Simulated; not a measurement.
Here is a crystal structure:

Space group P6_3mc (No. 186). a = 3.279 Å, b = 3.279 Å, c = 5.293 Å, α = 90.00°, β = 90.00°, γ = 120.00°
```json
{"atom": "Zn", "site": "2b", "symmetry": "3m.", "x": "0.3333", "y": "0.6667", "z": "0.9985"}
{"atom": "O", "site": "2b", "symmetry": "3m.", "x": "0.3333", "y": "0.6667", "z": "0.6194"}
```

> Summarise the structure in words.

The compound is ZnO. It belongs to space group P6_3mc (No. 186) and has a primitive hexagonal lattice. It belongs to the family called wurtzite. Content of the cell: 2 Zn, 2 O (Z = 2). Each Zn has four O in a tetrahedral arrangement at 2.00 to 2.01 Å. O is coordinated by four Zn in a tetrahedral arrangement at 2.00 to 2.01 Å. The bonds build a three-dimensional framework.

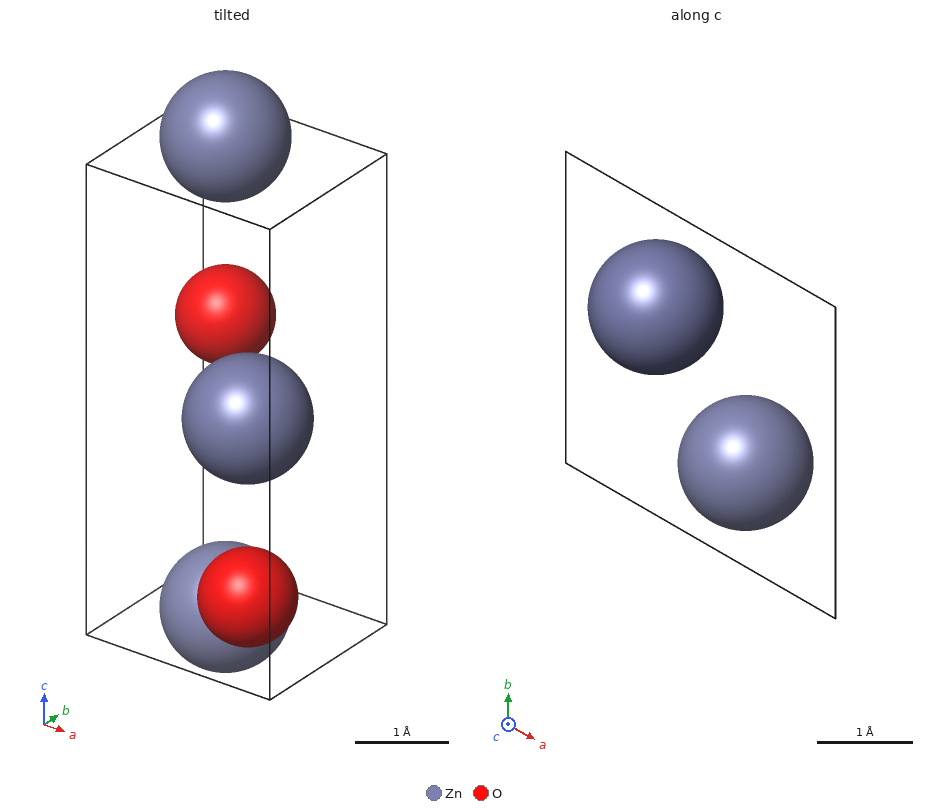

Spheres-only representation of a periodic structure, projected slightly off an axis and along the c axis. Atoms at the boundary of the conventional unit cell (the box) are drawn once for each face, edge or corner they touch.

The cell started as a measured structure from the Crystallography Open Database. Earlier steps of the study, as a rule a relaxation of our own, may have changed the cell and positions, so they can lie some per cent off the listed ones. It was run through an electronic-structure code as a DFT input.

Cost: the PBE single point behind this (8 atoms in its input) took 37 s of wall time on 2 threads of Arm Neoverse V2, with a peak memory of 0.72 GiB. The command was `dft run input.yaml --threads 2 --pin off --max-ram 5120MiB --backend cpu --events-out ev --progress --plain --runs-dir out`. The host was shared with other jobs. The program was a development build.
